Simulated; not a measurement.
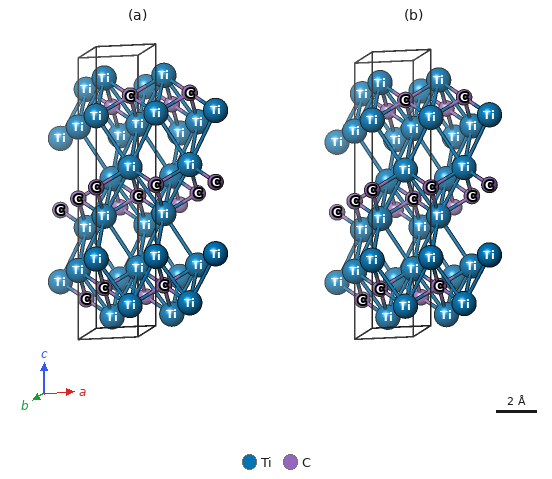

The structure of solid Ti2C (set up in R-3m) before (left) and after (right) a relaxation, at one scale.

A ball-and-stick model of the conventional cell (3 times the calculation's cell), repeated 2 × 2 × 1 with one cell outlined, seen from a free direction. Lengths and directions refer to the drawn axes.

Case: relaxed functional: LDA.

Computed with DFT LDA, scalar-relativistic, plane waves, PAW.

Input
```yaml
crystal:
  lattice:
    - [1.540698181, 0.8895225095, 4.8137698526]
    - [-1.540698181, 0.8895225095, 4.8137698526]
    - [0.0, -1.779045019, 4.8137698526]
  atoms:
    - { symbol: Ti, position: [0.24549783, 0.24549783, 0.24549783] }
    - { symbol: Ti, position: [0.75450217, 0.75450217, 0.75450217] }
    - { symbol: C, position: [0.5, 0.5, 0.5] }
basis:
  ecutwfc: 420
kpoints:
  mp_grid: { grid: [18, 18, 18] }
hamiltonian:
  xc: lda
scf:
  occupations: { method: gaussian, width: 0.1 }
output:
  forces: true
  stress: true
  eigenvalues: true
  write_density: true
  write_potential: true
  elf: true
  volumetric_format: npy
relax:
  adjacent_minimum: "off"
  f_tol: 0.01
  max_steps: 60
  cell: { stress_tol: 0.05 }
```

Run as
```bash
dft run input.yaml --threads 1 --pin off --max-ram 2560MiB --backend cpu --events-out ev --progress --plain --runs-dir out
```

Question: Summarise the run.

Answer: The largest moves relative to the cell, 0.011 Å, are those of Ti1 and Ti2. Ti1 goes along +c. C stays in place. Cell: a = b 3.081 → 3.027 Å (−1.8 %), c 14.441 → 14.165 Å (−1.9 %). Volume −5.3 %. Among the contacts that change: Ti1–Ti2 3.099 → 3.023 Å, Ti1–Ti1 3.081 → 3.027 Å, Ti1–Ti2 (another image) 2.889 → 2.853 Å, Ti1–C3 2.112 → 2.080 Å. The space group stays R-3m (No. 166). Over 5 accepted moves (7 points after the start) the energy falls by 59.8 meV per cell of the calculation. Largest force component: 0.39 eV/Å at the start, 0.00011 eV/Å at the end. Pressure: −9.30 GPa at the start and 0.00 GPa at the end. At 2 points the geometry stayed and the basis and grid were re-selected for the new cell (energy shift of 2.0 meV per cell of the calculation at most each time). The run took 69 s on 1 thread of AMD EPYC 9B45 (Zen 5), with other jobs on the host, peak memory 0.72 GiB.
